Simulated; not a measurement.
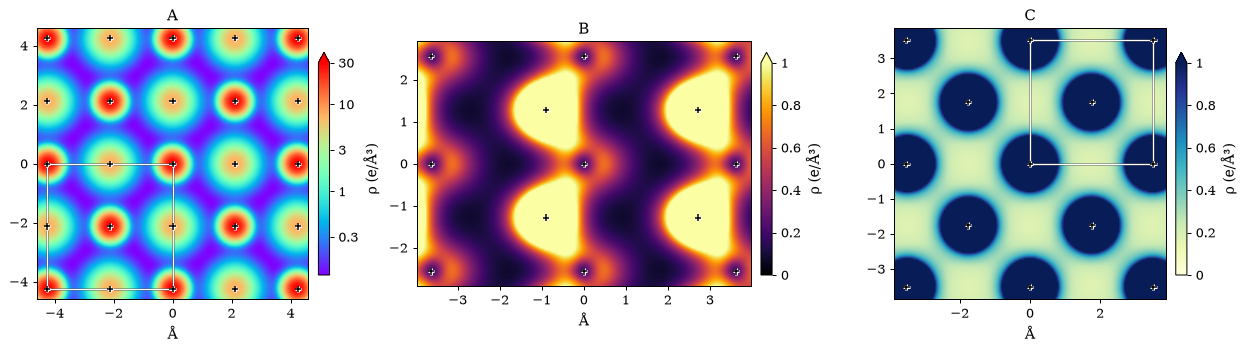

The valence pseudo-density of 3 systems, each on a plane through atoms (crosses mark nuclei in the plane).

All numbers below come from an electronic-structure code, DFT PBE, scalar-relativistic, plane waves, PAW.

System 1: MgO, the (010) plane of the conventional cell. Space group Fm-3m; a cell that goes back to a database of computed crystals (as listed there, or changed since), not necessarily the ambient phase.

System 2: BN, the (011) plane of the conventional cell. Space group F-43m.

```
B N
1.0
     3.62465    0.00000    0.00000
     0.00000    0.00000   -3.62465
     0.00000    3.62465    0.00000
B N
4 4
Direct
  0.50000 0.50000 0.00000
  0.00000 0.50000 0.50000
  0.00000 0.00000 0.00000
  0.50000 0.00000 0.50000
  0.75000 0.75000 0.25000
  0.25000 0.75000 0.75000
  0.25000 0.25000 0.25000
  0.75000 0.25000 0.75000
```

System 3: Ni, the (010) plane of the conventional cell. Space group Fm-3m; a cell that goes back to a database of computed crystals (as listed there, or changed since), not necessarily the ambient phase; spin-polarised.

```cif
data_structure
_symmetry_space_group_name_H-M 'P 1'
_symmetry_Int_Tables_number 1
_cell_length_a 3.5185
_cell_length_b 3.5185
_cell_length_c 3.5185
_cell_angle_alpha 90.000
_cell_angle_beta 90.000
_cell_angle_gamma 90.000
_cell_volume 43.56
loop_
_atom_site_label
_atom_site_type_symbol
_atom_site_fract_x
_atom_site_fract_y
_atom_site_fract_z
_atom_site_occupancy
Ni1 Ni 0.00000 0.00000 0.00000 1
Ni2 Ni 0.50000 0.50000 0.00000 1
Ni3 Ni 0.50000 0.00000 0.50000 1
Ni4 Ni 0.00000 0.50000 0.50000 1
```

Q: Match each panel to its system.

A: Panel A is system 1, MgO: the plane holds Mg and O. Mg–O (2.13 Å): ρ at the midpoint is about 0.32 e/Å³. Panel B is system 2, BN: the plane holds B and N. B–N (1.57 Å): ρ at the midpoint is about 1.4 e/Å³. Panel C is system 3, Ni: the plane holds Ni. Ni–Ni (2.49 Å): ρ is about 0.32 e/Å³ halfway.

Time and hardware: 3 timed runs behind this (PBE cell relaxation) took 7.1 to 60 s of wall time each, on 4 threads of AMD EPYC (Zen 3). Launch command: `dft run input.yaml --threads 4 --pin off --max-ram 8192MiB --backend cpu --events-out ev --progress --plain --runs-dir out`. The hosts were shared, so the times are rough. The program was a development build.
